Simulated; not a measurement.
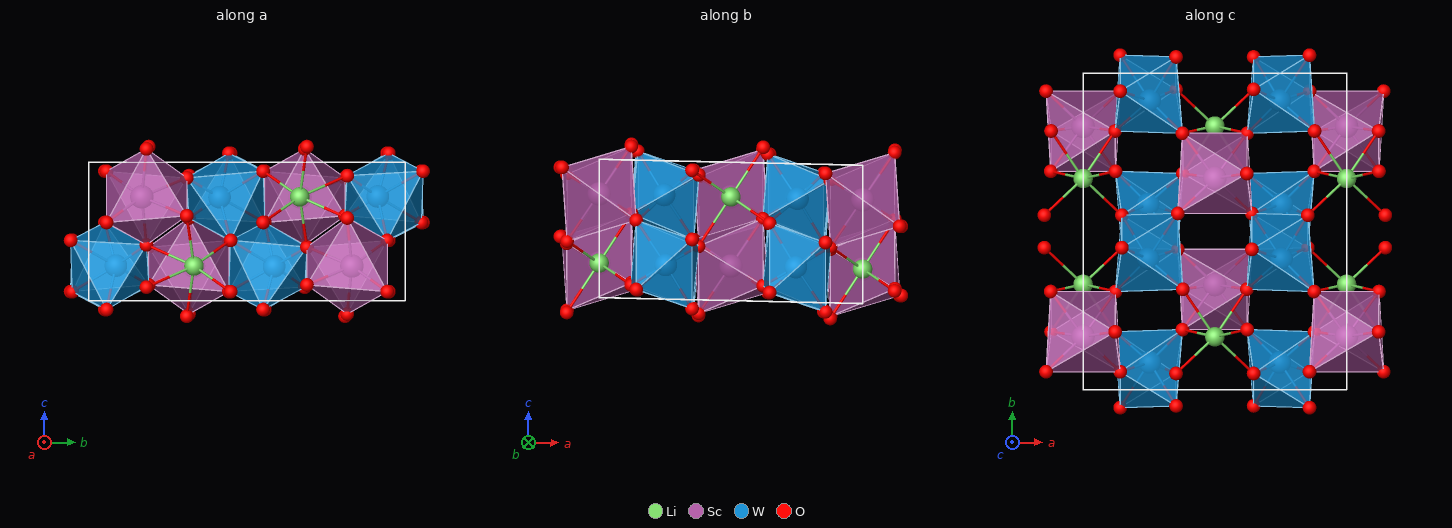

Drawn in the polyhedral manner and seen along the a axis, along the b axis and along the c axis. The conventional unit cell is outlined; an atom on or near a face, edge or corner is repeated at each equivalent position. Some atoms of the next cells are drawn as well.

Connected in the drawing: Li–O up to 2.52 Å, O–Sc up to 2.69 Å, O–W up to 2.37 Å (cut-off distances).

The composition is LiScW2O8.

Question: What lies around W?

Answer: Six O in a distorted octahedral arrangement. Some metal-metal contacts may not be counted.

Question: Which atoms are bonded to Li?

Answer: Six O in a distorted octahedral arrangement. Some metal-metal contacts may not be counted.

Question: Describe the connectivity.

Answer: The bonds build a three-dimensional framework.

Question: How are the polyhedra built and linked?

Answer: The polyhedra are ScO6 octahedra and WO6 octahedra; they share corners and edges.

Its origin is a structure listed in the Materials Project. Earlier steps of the study may have refined or changed the cell and positions. An electronic-structure calculation with the program was run on it.

At this level of theory the cell isn't at rest (stretched, at -6 GPa and force components up to 1.1 eV/Å), so its distances can differ from those at equilibrium, the more so the softer the solid.

Cost: the run behind this (24 atoms in its input) took 61 s of wall time on one thread of Arm Neoverse V1. The command was `dft run input.yaml --threads 1 --pin off --max-ram 2560MiB --backend cpu --events-out ev --progress --plain --runs-dir out`. The host was shared, so the time is rough. The program was a development build.
